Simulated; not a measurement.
Co₂Ge: several calculations on one system

### Relaxation

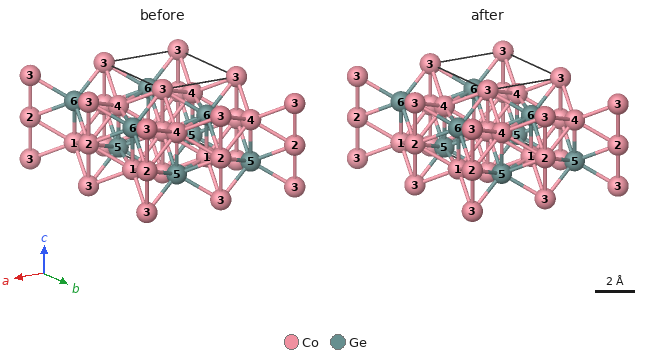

The structure of solid Co2Ge (set up in P6_3/mmc) (coarse preliminary run) before (left) and after (right) a relaxation, at one scale.

Style: ball-and-stick. Shown: the cell of the calculation, repeated 2 × 2 × 1 with one cell outlined, from a free direction.

Level of theory: DFT PBEsol, scalar-relativistic, plane waves, PAW. Set-up: plane-wave cutoff 420 eV; k-point mesh 6 × 6 × 4; occupations gaussian; smearing width 0.1 eV; no spin polarisation; cell and atoms relaxed; force threshold 0.05 eV/Å; at most 80 steps.

**Summarise the run.**

The energy falls by 16.1 meV per atom in 2 accepted moves (3 points after the start). All forces vanish by symmetry, so only the cell relaxes. The pressure goes from −9.51 to 0.26 GPa. At 1 point the geometry stayed and the basis and grid were re-selected for the new cell (energy shift of 0.4 meV per atom at most each time). No atom moves by more than 0.005 Å relative to the cell. Cell: a = b 4.005 → 3.946 Å (−1.5 %), c 5.015 → 4.931 Å (−1.7 %). Volume −4.6 %. Among the contacts that change: Co1–Ge6 2.508 → 2.465 Å, Co2–Co3 2.508 → 2.465 Å, Co2–Ge5 2.630 → 2.590 Å, Co1–Co2 2.630 → 2.590 Å. The space group stays P6_3/mmc (No. 194).

### A change

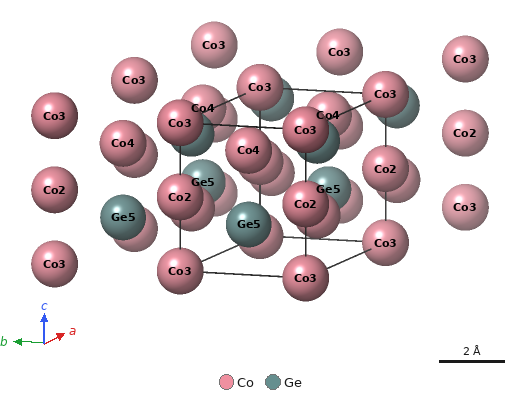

Reference structure: solid Co₂Ge (set up in P6_3/mmc). The picture is a spheres-only view of the cell of the calculation, repeated 2 × 2 × 1 with one cell outlined, seen from a free direction.

All numbers below come from DFT PBEsol, scalar-relativistic, plane waves, PAW. (plane-wave cutoff 420 eV; k-point mesh 12 × 12 × 8; occupations gaussian; smearing width 0.1 eV; no spin polarisation)

The variant: Biaxial strain in the a–b plane, −2.0 %, is applied. The c axis and the atoms are relaxed.

Input file:
```yaml
crystal:
  lattice:
    - [3.868469923, 0.0, 0.0]
    - [-1.9342349615, 3.3501932271, 0.0]
    - [0.0, 0.0, 4.9906890038]
  atoms:
    - { symbol: Co, position: [0.6666666667, 0.3333333333, 0.25] }
    - { symbol: Co, position: [0.0, 0.0, 0.5] }
    - { symbol: Co, position: [0.0, 0.0, 0.0] }
    - { symbol: Co, position: [0.3333333333, 0.6666666667, 0.75] }
    - { symbol: Ge, position: [0.3333333333, 0.6666666667, 0.25] }
    - { symbol: Ge, position: [0.6666666667, 0.3333333333, 0.75] }
basis:
  ecutwfc: 420
kpoints:
  mp_grid: { grid: [12, 12, 8] }
hamiltonian:
  xc: pbesol
scf:
  occupations: { method: gaussian, width: 0.1 }
output:
  forces: true
  stress: true
  eigenvalues: true
relax:
  adjacent_minimum: "off"
  f_tol: 0.008
  max_steps: 40
  cell: { stress_tol: 0.015, fix: [a, b, gamma] }
```

Command:
```bash
dft run input.yaml --threads 1 --pin off --max-ram 2560MiB --backend cpu --events-out ev --progress --plain --runs-dir out
```

### What does the calculation give for the changed structure?

The energy rises by 16.6 meV per atom. Pressure: 0.0 GPa before, 8.3 GPa after. The principal stresses (compression positive) are 0.0 GPa along c and 12.4 GPa across it. Cell: a = b 3.947 → 3.868 Å (−2.0 %), c 4.932 → 4.988 Å (+1.1 %). Volume −2.9 %. No atom moves by more than 0.005 Å relative to the cell. Among the bonded contacts that change: Co–Ge 2.279 → 2.233 Å, Co–Co 2.591 → 2.558 Å, Co–Ge 2.591 → 2.558 Å, Co–Ge 2.466 → 2.494 Å. The space group stays P6_3/mmc (No. 194).

The changed structure in the same view:

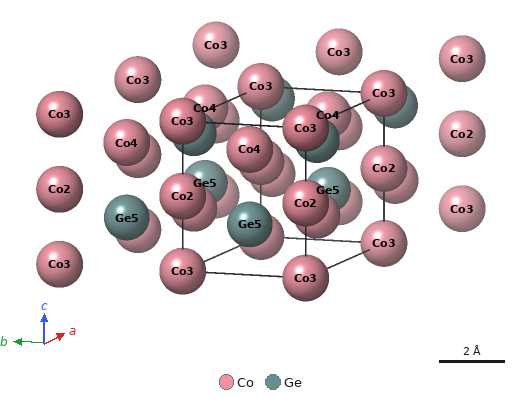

### Series

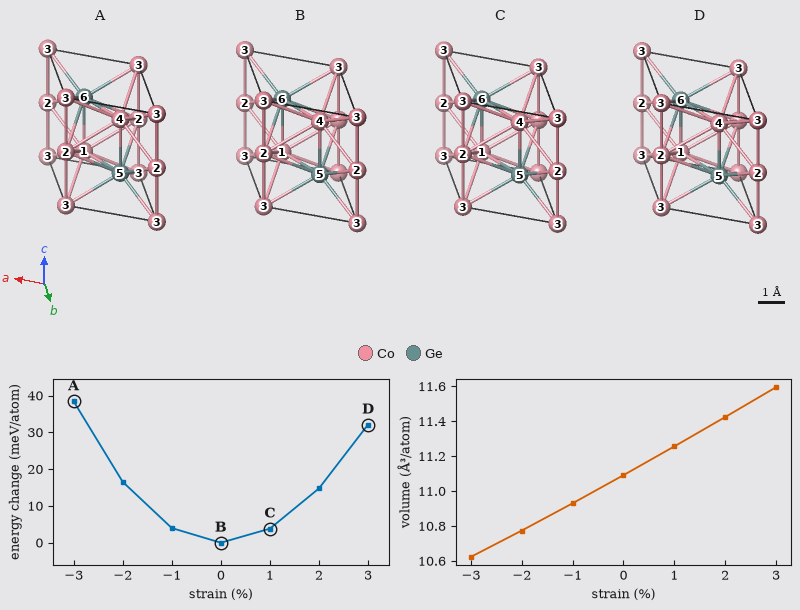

Members of a series of calculations on a crystal of Co2Ge (set up in P6_3/mmc), marked on the first curve. Style: ball-and-stick. Shown: the cell of the calculation, from a free direction.

These are results of an electronic-structure code, DFT PBEsol, scalar-relativistic, plane waves, PAW, not measurements. Settings: plane-wave cutoff 420 eV; k-point mesh 12 × 12 × 8; occupations gaussian; smearing width 0.1 eV; no spin polarisation.

### Describe the series.

Biaxial strain in the a–b plane, c and atoms relaxed. A (strain −3.0 %): energy change 38.4 meV/atom, volume 10.62 Å³ per atom. B (strain 0.0 %): energy change 0.0 meV/atom, volume 11.09 Å³ per atom. C (strain 1.0 %): energy change 3.8 meV/atom, volume 11.26 Å³ per atom. D (strain 3.0 %): energy change 32.1 meV/atom, volume 11.59 Å³ per atom. The rest compares A with D. Cell: a = b 3.829 → 4.066 Å (+6.2 %), c 5.020 → 4.859 Å (−3.2 %). Volume +9.1 %. Some distances before and after: Co–Ge 2.211 → 2.347 Å, Co–Co 2.542 → 2.643 Å, Co–Ge 2.542 → 2.643 Å.

Wall-clock times with 6 atoms in the input, where recorded: PBEsol single point, 13 s; PBEsol cell relaxation (7 runs), 25 to 77 s each. They ran on one thread of Arm Neoverse N1 or Intel Xeon 6975P-C (Granite Rapids). Each time covers all that its run computed. The hosts were shared, and the program was a development build.
